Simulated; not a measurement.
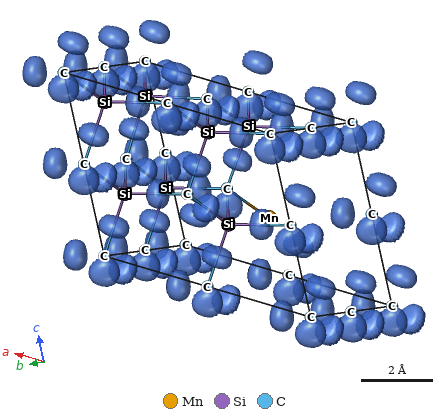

The picture shows: MnSi7C8 (cell with a defect). Isosurface of the ELF at 0.85 (blue), seen at an oblique angle. Only the valence region is drawn (cores and ρ < 0.01 e/Å³ removed). Sticks mark near contacts.

Spin-polarised.

The calculation used DFT PBE, scalar-relativistic, plane waves, PAW.

In a PAW calculation such maps are meaningful between the atoms, not at the nuclei.

**Describe the localisation domains.**

At this value the surface marks out 28 regions between bonded C–Si atoms, counted in one cell of 16 atoms. Regions shared between cells count once. Profiles from the grid: Si–C (1.89 Å): the ELF peaks at about 0.90 between the atoms. Mn–C (1.94 Å): the ELF peaks at about 0.85 in the valence shell of C, 0.7 Å from its nucleus, and is about 0.45 at the midpoint.

Run time: the PBE relaxation behind this (16 atoms in its input) needed 8.7 s on 4 threads of Arm Neoverse V2, with a peak memory of 0.6 GiB. The host was shared, and the program was a development build.
